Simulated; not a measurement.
Input file:

```
crystal:
  lattice:
    - [0.0, 2.034518, 2.034518]
    - [2.034518, 0.0, 2.034518]
    - [2.034518, 2.034518, 0.0]
  atoms:
    - { symbol: Al, position: [0.502545, 0.509028, 0.48633] }
    - { symbol: "N", position: [-0.007608, 0.003719, 0.002068] }
hamiltonian:
  xc: pbe
  pseudopotentials: { kind: paw }
kpoints:
  mp_grid: { grid: [11, 11, 11] }
scf:
  occupations: { method: fermi_dirac, width: 0.05 }
output:
  forces: true
  stress: true
  eigenvalues: true
  write_density: true
  write_potential: true
  elf: true
  volumetric_format: npy
```

Launched as:

```sh
dft run input.yaml --threads 2 --pin off --max-ram 5120MiB --backend cpu --events-out ev --progress --plain --runs-dir out
```

Below, planes, directions and counts refer to the standardised cell (a = 4.98 Å, b = 2.88 Å, c = 2.88 Å, α = 90.00°, β = 125.26°, γ = 90.00°).

Space group P1; a structure from a database of computed crystals, not necessarily the ambient phase; changed on purpose from its base cell (atoms moved at random by about 0.05 A).

These are results of Kohn-Sham DFT of a periodic cell, PBE, built-in PAW, not measurements.

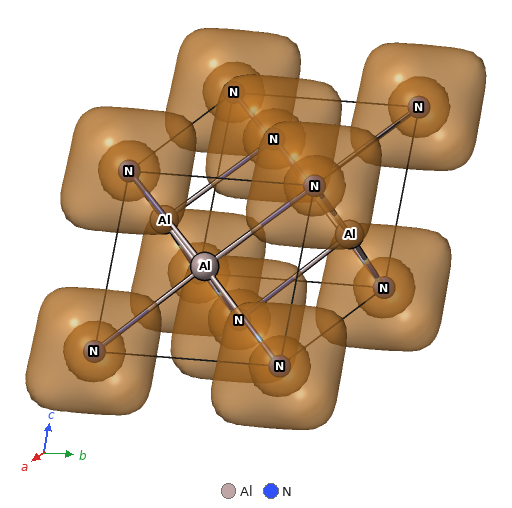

AlN. Isosurface of the ELF at 0.7 (orange), seen slightly off an axis. Core shells and regions of very low density are left out. Sticks mark near contacts.

Q: Describe the localisation domains.

A: The surface consists of two regions on N in which the atom's valence shell and bonds are merged, counted in one cell of 4 atoms. Any copies at cell faces, edges or corners count once. Profiles from the grid: Al–N (2.00 Å): the ELF peaks at about 0.85 in the valence shell of N, 0.8 Å from its nucleus, and is about 0.80 at the midpoint. Al–N (2.05 Å): the ELF peaks at about 0.85 in the valence shell of N, 0.7 Å from its nucleus, and is about 0.80 at the midpoint.

Q: Does the calculation make it a metal, or give it a gap?

A: It is gapped, with a Kohn–Sham gap of 4.6 eV at the computed k-points (the band edges may lie off the mesh, which would make the gap smaller).

Time and hardware: the PBE single point behind this (2 atoms in its input) took 4.1 s on 2 threads of Intel Xeon Platinum 8488C (Sapphire Rapids), with a peak memory of 0.46 GiB. The host was shared with other jobs. The program was a development build.
